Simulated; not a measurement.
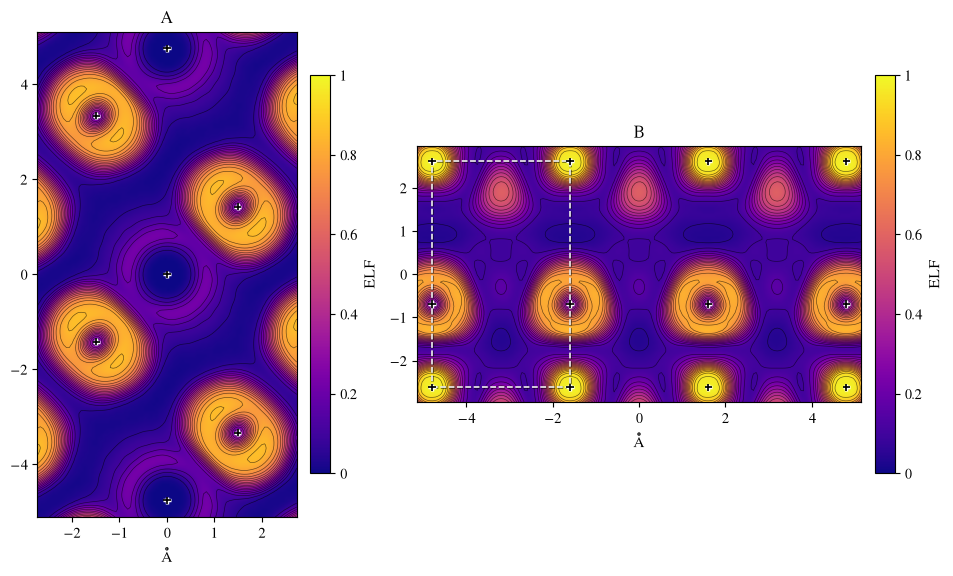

The ELF of 2 systems, each on a plane through atoms (crosses mark nuclei in the plane).

Computed with an electronic-structure code, DFT r2SCAN, scalar-relativistic, plane waves, PAW.

System 1: CoO, the (010) plane of the conventional cell. Space group P6₃mc; a cell that goes back to a database of computed crystals (as listed there, or changed since), not necessarily the ambient phase; computed pressure about −20 GPa in this cell; computed without spin polarisation.

```xyz
4
Lattice="3.1976 0.0000 0.0000 -1.5988 2.7692 0.0000 0.0000 0.0000 5.2287" Properties=species:S:1:pos:R:3 pbc="T T T"
Co    0.0000    1.8462    0.0181
Co    1.5988    0.9231    2.6319
O     0.0000    1.8462    1.9430
O     1.5988    0.9231    4.5571
```

System 2: SnO2, the (001) plane of the conventional cell. Space group Pnnm; a cell that goes back to a database of computed crystals (as listed there, or changed since), not necessarily the ambient phase.

```xyz
6
Lattice="4.7598 0.0000 0.0000 0.0000 4.7601 0.0000 0.0000 0.0000 3.2007" Properties=species:S:1:pos:R:3 pbc="T T T"
Sn    2.3799    2.3800    1.6004
Sn    0.0000    0.0000    0.0000
O     1.4912    1.4210    0.0000
O     3.8711    0.9590    1.6004
O     0.8887    3.8010    1.6004
O     3.2686    3.3390    0.0000
```

**Match each panel to its system.**

Panel A is system 2, SnO2: the plane holds Sn and O. Sn–O (2.06 Å): the ELF peaks at about 0.80 in the valence shell of O, 0.6 Å from its nucleus, and is about 0.25 at the midpoint (no shared electron pair shows on this line). Panel B is system 1, CoO: the plane holds Co and O. Co–O (1.92 Å): the ELF peaks at about 0.85 in the valence shell of O, 0.6 Å from its nucleus, and is about 0.20 at the midpoint (no localised pair shows between them).

Of two timed runs behind this (r2SCAN single point; inputs of 4 to 6 atoms), the shorter took 17 s of wall time and the longer 57 s, on 1 to 2 threads of Intel Xeon Platinum 8259CL (Skylake/Cascade Lake) or Intel Xeon at 2.5 GHz (Skylake/Cascade Lake). Launch command of the longer: `dft run input.yaml --threads 1 --pin off --max-ram 2560MiB --backend cpu --events-out ev --progress --plain --runs-dir out`. The hosts were shared with other jobs. The program was a development build.
